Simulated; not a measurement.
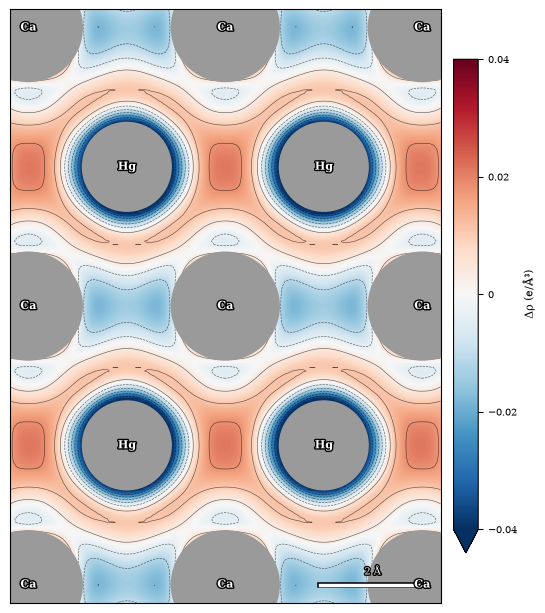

*CaHg. Bonding charge density, ρ(crystal) − Σ ρ(neutral atoms): a map on the (11̄0) plane of the conventional cell, with grey discs over the atomic cores. Cores are masked to 1.0 Å (Ca) and 0.9 Å (Hg).*

Space group Pm-3m. The cell comes from a database of computed structures, not from a measurement.

Theory: DFT PBE, scalar-relativistic, plane waves, PAW.

In a PAW calculation such maps are meaningful between the atoms, not at the nuclei.

Where does charge go when the atoms form this crystal?

Ca–Hg (3.25 Å): Δρ is +0.009 e/Å³ at the midpoint.
Over the whole cell, outside the masked cores, the largest gain, 0.02 e/Å³, lies 1.9 Å from a mercury nucleus, and the largest loss lies at the edge of the masked core of Hg.
In all about 0.16 e an atom is rearranged against the free atoms.

Does the calculation give a gap?

It is metallic at this level of theory.

Run time: the run behind this (2 atoms in its input) took 15 s of wall time on one thread of Arm Neoverse N1, with a peak memory of 0.34 GiB. The host was shared, so the time is rough. The program was a development build.
